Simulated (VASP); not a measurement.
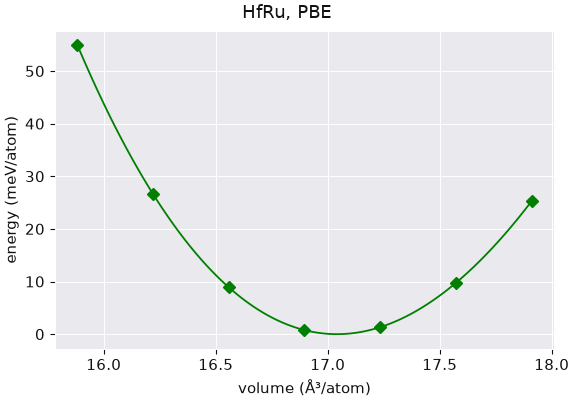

The figure shows the energy against volume for HfRu, space group Pm-3m (No. 221).

Structure:
```cif
data_structure
_symmetry_space_group_name_H-M 'P 1'
_symmetry_Int_Tables_number 1
_cell_length_a 3.2330
_cell_length_b 3.2330
_cell_length_c 3.2330
_cell_angle_alpha 90.000
_cell_angle_beta 90.000
_cell_angle_gamma 90.000
_cell_volume 33.79
loop_
_atom_site_label
_atom_site_type_symbol
_atom_site_fract_x
_atom_site_fract_y
_atom_site_fract_z
_atom_site_occupancy
Hf1 Hf 0.00000 0.00000 0.00000 1
Ru1 Ru 0.50000 0.50000 0.50000 1
```

Calculation (VASP 6.6.1): plane-wave DFT, no spin polarisation; energies at scaled volumes of the given cell, shape and fractions fixed, counted from the fit's minimum, third-order Birch-Murnaghan fit. Level: PBE.

- k mesh: 8×8×8
- occupations: Fermi–Dirac
- smearing width: 0.05 eV
- potentials: VASP PAW PBE potentials, recommended
- wave cutoff: 520 eV

This calculation gives: equilibrium volume 17.04 Å³/atom and bulk modulus 199 GPa.

Now Ru is replaced by Tc on all its sites, which gives HfTc in the same structure. What happens?

The equilibrium volume rises from 17.04 to 17.36 Å³/atom (+1.9 %) and the bulk modulus falls from 199 to 185 GPa (−7.0 %).

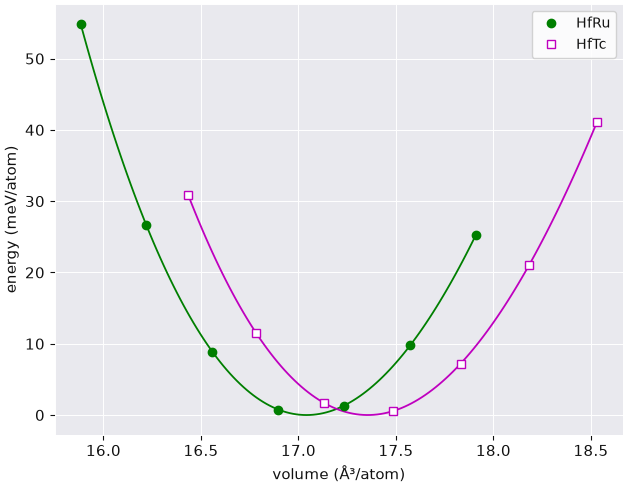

The two results together.

V0 and the bulk modulus come from third-order Birch–Murnaghan fits.

Wall-clock times with 2 atoms in the input: PBE single point (2 runs), 12 to 17 s each; PBE equation of state (14 runs), 15 s to 2.7 min each. They ran on one MPI rank of AMD EPYC 7R13 (Zen 3) or Intel Xeon Platinum 8559C (Emerald Rapids). Launch command: `mpirun -np 1 vasp_std > vasp.out`. This isn't a like-for-like benchmark. The hosts were shared, so the times are rough.
